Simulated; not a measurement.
# Field-gradient calculation, with input and output: WN2

WN2 (3 atoms in the cell), computed with DFT, LDA, PAW with the program's default frozen-core files, scalar-relativistic, no spin polarisation.

The structure derives from an entry of the Crystallography Open Database. Its volume is 1.02 times that of the source entry. It belongs to a series of runs on one base structure; here: volume scaled by 1.02, PAW files. Figures and captions count atoms from 1; the log counts them from 0 in places.

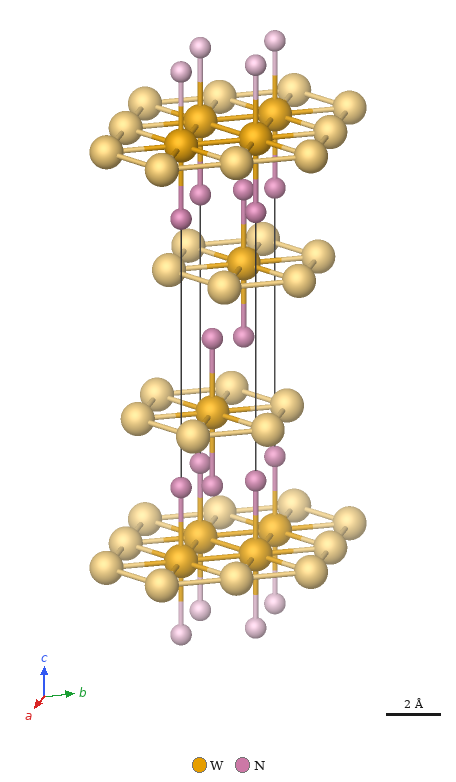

Figure 1. The input geometry (ball-and-stick view of the cell 3 times as large as that of the calculation, set on its symmetry axes, seen slightly off an axis; neighbours outside the cell are drawn fainter). An atom can appear more than once, as a periodic image.

## Input file
```yaml
crystal:
  lattice:
    - [1.4545690706, 0.8397958445, 5.5028741677]
    - [-1.4545690706, 0.8397958445, 5.5028741677]
    - [0.0, -1.6795916889, 5.5028741677]
  atoms:
    - { symbol: W, position: [0.0, 0.0, 0.0] }
    - { symbol: "N", position: [0.177, 0.177, 0.177] }
    - { symbol: "N", position: [0.823, 0.823, 0.823] }
kpoints:
  mp_grid: { grid: [16, 16, 16] }
scf:
  occupations: { method: fermi_dirac, width: 0.08 }
hamiltonian:
  xc: lda
  pseudopotentials: { kind: paw }
output:
  forces: true
  stress: true
  eigenvalues: true
  efg: { contact_densities: true }
  write_density: true
  write_potential: true
  elf: true
  volumetric_format: npy
```

Run as:
```bash
dft run input.yaml --threads 1 --pin off --max-ram 4096MiB --backend cpu --events-out ev --progress --plain --runs-dir out
```

## What the program printed
```
basis.fft_grid_basis auto: the FFT boxes are laid along the combinations [[1, -1, 0], [0, 1, 0], [0, -1, 1]] of the cell's own vectors, 2.909, 5.753 and 2.909 Å long. The dense box has 20×40×20 points. Along the cell's own vectors, as sized, it would have 40×40×40, 4.00 times as many. Of the 12 symmetry operations that the crystal satisfies within crystal.symmetry.tolerance (time reversal apart; of a slab, those that keep its plane) the dense box along the cell's own vectors carries 12, and the one as laid loses 8 of those. basis.fft_grid_basis: typed keeps the cell's own vectors: state it where this run's energies or levels are differenced outside the engine with another run's, or held beside a run that keeps those vectors. Those combinations have planes normal to reciprocal vector 3, as the cell's own vectors have. Each planar average written beside output.write_density, output.write_potential has a row for each plane of the box: 20. The volumetric files lie along those combinations, not along the cell's own vectors: a cube or XSF file states them, and fields.json those of NumPy files.
W: output.efg is read without spin–orbit coupling, which moves field gradients at and beside such atoms by some per cent and up to a factor of two; PAW files take it under magnetization.noncollinear and magnetization.spin_orbit
Engine: dft, aarch64-unknown-linux-gnu
Pseudopotentials: kind: paw
Pseudopotential: W, paw, valence charge 14, recommended cutoff 420 eV (normal), W.paw
Pseudopotential: N, paw, valence charge 5, recommended cutoff 420 eV (normal), N.paw
Functional definition: SPW92
  exchange = slater_x
  correlation = pw_c
Crystal: 3 atoms, lattice volume = 40.332 Å³
Basis set: ecut = 420 eV, 793 PW (Γ), FFT grids on a1−a2, a2, −a2+a3
Bands: 16, of which v1, the nominal top of the filled ones, is band 12 counted from 1 (11 counted from 0)
Symmetry: 12 space group operations
Space group: R-3m (ITA 166), of the structure as read, at distance tolerance 3.4e-5 Å
k-points: 417 of 4096
Non-local potential: W, projectors of the file, l = 0: 3, l = 1: 2, l = 2: 2, l = 3: 1
Non-local potential: N, projectors of the file, l = 0: 2, l = 1: 2, l = 2: 1
PAW form: soft (Blöchl's): semilocal exchange-correlation on the pseudo side does not see the compensation charge
PAW frozen core: W, regenerated for the run's functional, and the local potential with it (the file was generated under x = pbe(κ = 0.804, μ = 0.2195149727645171), c = pbe(β = 0.06672455060314922))
PAW frozen core: N, regenerated for the run's functional, and the local potential with it (the file was generated under x = pbe(κ = 0.804, μ = 0.2195149727645171), c = pbe(β = 0.06672455060314922))
PAW one-centre angular grid: W, 590 points (default); XC on 64 Gauss nodes
PAW one-centre angular grid: N, 110 points (default); XC on 64 Gauss nodes
Initial density: superposition of atomic densities (neutral atoms: chi_scale 0, normalization atom), corrected by the library's trained network
Initial wavefunctions: pseudopotential atomic-orbital guess
Functional: x = slater, c = lda
SCF iter   1: F=—  HF=-10868.874062 eV  |F-HF|=—  |Δ(HF+E_count)|=         —  Δρ=1.62e-2  dr2=1.03e-1  ethr=1.77e-3  ⟨swp⟩=5.1  Hψ=28837  notcnv=0
preconditioner: auto → none  [metal: Δε(μ)=0.002 eV  Ē_g=7.831 eV  σ=0.080 eV  W_gap=0.01  n_scr=4 (ndim 8)  ℏωp=23.4 eV  f_vac=0.000  D(μ)=2.45/eV (n_scr^D=28)  sad-step TF]
SCF iter   2: F=—  HF=-10868.864159 eV  |F-HF|=—  |Δ(HF+E_count)|=   9.90e-3  Δρ=7.85e-3  dr2=3.31e-2  ethr=4.30e-4  ⟨swp⟩=1.0  Hψ=10008  notcnv=0
SCF iter   3: F=—  HF=-10868.860357 eV  |F-HF|=—  |Δ(HF+E_count)|=   3.80e-3  Δρ=9.35e-4  dr2=2.01e-4  ethr=1.38e-4  ⟨swp⟩=1.0  Hψ=6684  notcnv=0
SCF iter   4: F=—  HF=-10868.860344 eV  |F-HF|=—  |Δ(HF+E_count)|=   1.29e-5  Δρ=2.72e-4  dr2=5.64e-5  ethr=8.39e-7  ⟨swp⟩=2.4  Hψ=9549  notcnv=0
SCF iter   5: F=—  HF=-10868.860338 eV  |F-HF|=—  |Δ(HF+E_count)|=   5.68e-6  Δρ=3.00e-5  dr2=1.99e-7  ethr=2.35e-7  ⟨swp⟩=1.0  Hψ=6680  notcnv=0
SCF iter   6: F=-10868.860338 eV  HF=-10868.860338 eV  |F-HF|=4.60e-9  |Δ(HF+E_count)|=   7.26e-8  Δρ=7.57e-6  dr2=1.26e-8  ethr=4.17e-10  ⟨swp⟩=9.2  Hψ=45965  notcnv=0
SCF 1 converged in 6 iterations: F = -10868.860338 eV  dr2 = 1.26e-8
  greatest PAW one-centre occupation: 1.000 electrons in one spin orbital (limit 2), on the W atom at site 0 (counted from 0), in its partial waves of l = 0
SCF converged after 6 iterations
Free energy (F): -10868.860338 eV
Harris-Foulkes:  -10868.860338 eV  (|F-HF|=4.60e-9)
Internal energy: -10868.809657 eV  (E = F + TS)
E sigma→0 (E₀):  -10868.834998 eV
Entropy (-TS):   -0.050681 eV (-16.894 meV/atom)
Fermi energy:    11.111977 eV
--- Per-component energies (eV) ---
  E_band       = -212.970168
  E_kinetic    = 682.498272
  E_local      = -1270.600889  (includes V_loc(G=0)·N_el)
  E_nonlocal   = 104.197918
  E_hartree    = 407.315102
  E_xc         = -374.521144
  E_vxc        = -378.612411  (∫ρ·V_xc dr)
  E_paw        = -8541.088975  (= ΣΔE_a)
  E_vpaw       = -165.084222  (= ΣTr[D̂ρ^β])
  E_aug_tail   = 0.000079  (compensation charges beyond the density's cutoff)
  E_ewald      = -1877.053262
  E_core_change = 0.443241  (= ΣΔE_core)
  E_smearing   = -0.050681  (= −TS)
  E_closure    = 0.000000  (closes the sum)
  Σ components = -10868.860338   (vs F -10868.860338, Δ=0.00e0)
--- Forces (eV/Å), atoms counted from 1 ---
  atom   1  W      0.00000000     0.00000000     0.00000000
  atom   2  N     -0.00000000     0.00000000     0.16978731
  atom   3  N      0.00000000    -0.00000000    -0.16978731
  max |Σ_I F_I| component: 1.48e-16 eV/Å
--- Stress (GPa, compression-positive) ---
      -32.672665       0.000000      -0.000000
        0.000000     -32.672665       0.000000
       -0.000000       0.000000     -23.794490
  P = ⅓ Tr σ = -29.7133 GPa (-297.133 kbar)
--- PAW observables at the nuclei: V_zz in 10²¹ V/m², potentials from the cell's mean, atoms counted from 1 ---
  atom   1  W  V_zz =   +57.296906   η = 0.0000   by run symmetry: allowed
            electrostatic potential = -14805.763474 V   contact ρ = 8788717.759934 e/Å³
  atom   2  N  V_zz =    -6.913013   η = 0.0000   by run symmetry: allowed
            electrostatic potential = -517.126460 V   contact ρ = 1403.791266 e/Å³
  atom   3  N  V_zz =    -6.913013   η = 0.0000   by run symmetry: allowed
            electrostatic potential = -517.126460 V   contact ρ = 1403.791266 e/Å³
--- Band table (eV; the first three rows and the last of 417) ---
  k-point 0: bands = ["-63.2900", "-27.7308", "-26.9087", "-26.9087", "-8.6631", "3.1697", "4.9197", "5.9445", "5.9445", "6.8163", "10.1077", "10.8761", "10.8761", "13.0186", "13.2708", "13.2708"]
  k-point 1: bands = ["-63.2880", "-27.7273", "-26.9361", "-26.9151", "-8.5983", "3.0734", "5.0686", "5.2372", "5.8540", "7.5929", "10.1633", "10.7573", "10.9996", "12.7772", "13.0803", "13.3152"]
  k-point 2: bands = ["-63.2824", "-27.7171", "-27.0137", "-26.9334", "-8.4052", "2.6047", "4.5755", "5.5410", "5.6127", "8.5591", "10.3036", "10.4766", "11.3647", "12.2207", "12.5960", "13.2227"]
  k-point 416: bands = ["-63.2900", "-27.7313", "-26.9087", "-26.9087", "-8.6242", "2.3578", "5.7728", "5.9591", "5.9591", "6.6951", "10.8395", "10.8395", "11.3077", "12.6254", "13.2823", "13.2823"]
```

## File rho_z.tsv
```
# z_ang	rho[e/angstrom^3]
# format = dft-planar-average/11
# lattice	1.454569071	0.839795844	5.502874168
# lattice	-1.454569071	0.839795844	5.502874168
# lattice	0.000000000	-1.679591689	5.502874168
# sites	3
# site	74	0.000000000	0.000000000	0.000000000
# site	7	0.000000000	0.000000000	2.922026183
# site	7	0.000000000	0.000000000	13.586596320
0.000000	9.651397e-1
0.287675	9.578009e-1
0.575349	9.244446e-1
0.863024	8.468265e-1
1.150698	7.257749e-1
1.438373	5.851204e-1
1.726047	4.531202e-1
2.013722	3.480051e-1
2.301396	2.768664e-1
2.589071	2.375579e-1
2.876745	2.250698e-1
3.164420	2.375579e-1
3.452094	2.768664e-1
3.739769	3.480051e-1
4.027443	4.531202e-1
4.315118	5.851204e-1
4.602792	7.257749e-1
4.890467	8.468265e-1
5.178141	9.244446e-1
5.465816	9.578009e-1
```

## File v_z.tsv
```
# z_ang	v_es[eV]	v_tot[eV]
# format = dft-planar-average/11
# xc	lda
# density_cutoff_ev	1680
# datasets	W=:simpson_from_first_knot:soft:shift=-1894177	N=:simpson_from_first_knot:soft:shift=-528844
# lattice	1.454569071	0.839795844	5.502874168
# lattice	-1.454569071	0.839795844	5.502874168
# lattice	0.000000000	-1.679591689	5.502874168
# sites	3
# site	74	0.000000000	0.000000000	0.000000000
# site	7	0.000000000	0.000000000	2.922026183
# site	7	0.000000000	0.000000000	13.586596320
0.000000	-1.876476e0	-1.583702e1
0.287675	-1.674369e0	-1.553149e1
0.575349	-1.064874e0	-1.461635e1
0.863024	-9.033949e-3	-1.307274e1
1.150698	1.641039e0	-1.079809e1
1.438373	3.877166e0	-7.869862e0
1.726047	6.426400e0	-4.637431e0
2.013722	8.893880e0	-1.561070e0
2.301396	1.086325e1	8.906199e-1
2.589071	1.207406e1	2.412895e0
2.876745	1.247236e1	2.919085e0
3.164420	1.207406e1	2.412895e0
3.452094	1.086325e1	8.906199e-1
3.739769	8.893880e0	-1.561070e0
4.027443	6.426400e0	-4.637431e0
4.315118	3.877166e0	-7.869862e0
4.602792	1.641039e0	-1.079809e1
4.890467	-9.033949e-3	-1.307274e1
5.178141	-1.064874e0	-1.461635e1
5.465816	-1.674369e0	-1.553149e1
```

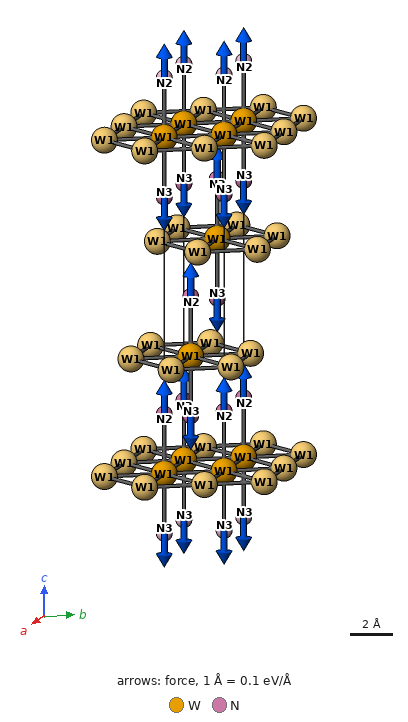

Figure 2. Forces on the atoms as blue arrows (ball-and-stick view of the cell 3 times as large as that of the calculation, set on its symmetry axes, seen slightly off an axis; neighbours outside the cell are drawn fainter; atoms are numbered from 1 in the order of the input). The largest act on N2, N3 (0.17 eV/Å). The geometry is not a stationary point of this energy.

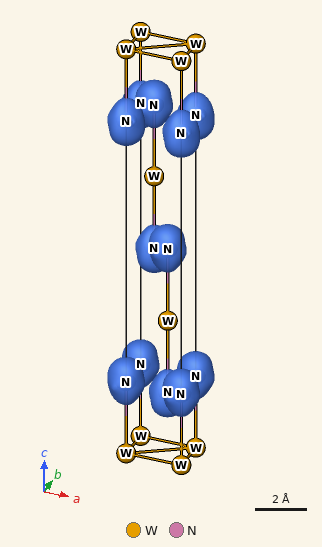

Figure 3. Isosurface of the electron localisation function at 0.65 (blue), seen slightly off an axis. Only the valence region is drawn (cores and ρ < 0.01 e/Å³ removed). Sticks mark near contacts. The outline is the cell set on symmetry axes. Profiles from the grid: W–W (2.91 Å): the ELF is about 0.40 at the midpoint; no shared electron pair. W–N (2.92 Å): the ELF is about 0.15 at the midpoint; a polar contact without a shared pair, in a metal. Core electrons are frozen (PAW), so the fields are smoothed inside the atomic spheres.

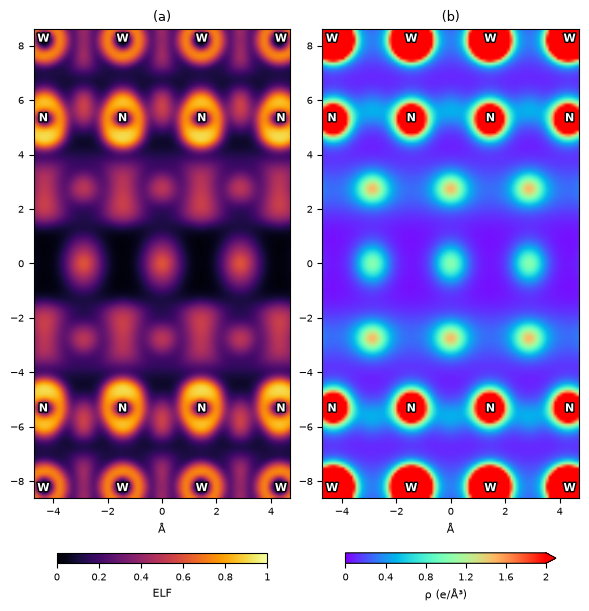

Figure 4. (a) electron localisation function; (b) valence pseudo-density on the (010) plane of the conventional cell. W–W (2.91 Å): the density is about 0.34 e/Å³ at the midpoint; the ELF is about 0.40 at the midpoint (no localised pair between them). W–N (2.92 Å): the density is about 0.15 e/Å³ at the midpoint; the ELF is about 0.15 at the midpoint (a polar contact without a shared pair, in a metal). Away from the nuclei the density in this plane falls to 0.04 e/Å³ at its lowest. The ELF has a maximum of about 0.55 in the space between the atoms. The strong features right at W lie inside the PAW spheres (semicore, d or f shells) and say nothing about bonding.

## Key numbers

| quantity | value |
| --- | --- |
| outcome | converged |
| space group (tolerance 0.01 Å) | R-3m (166) |
| electrons treated | 24 |
| free energy | −10868.8603 eV |
| Fermi energy | 11.112 eV |
| pressure | −29.71 GPa |
| field gradient V_zz (10²¹ V/m²) | W 57.30, N −6.91, N −6.91 |
| largest force (length of the vector) | 0.170 eV/Å |
| hardware | 1 thread of Arm Neoverse V2, 112 GiB of memory available, shared host |
| wall time | 18 s |
| peak memory | 0.52 GiB |

The program warns: the field gradients leave out spin–orbit coupling. Spin–orbit coupling is left out, which matters for W. The cell is under a tension of 30 GPa at this level, so it is not at its equilibrium volume.
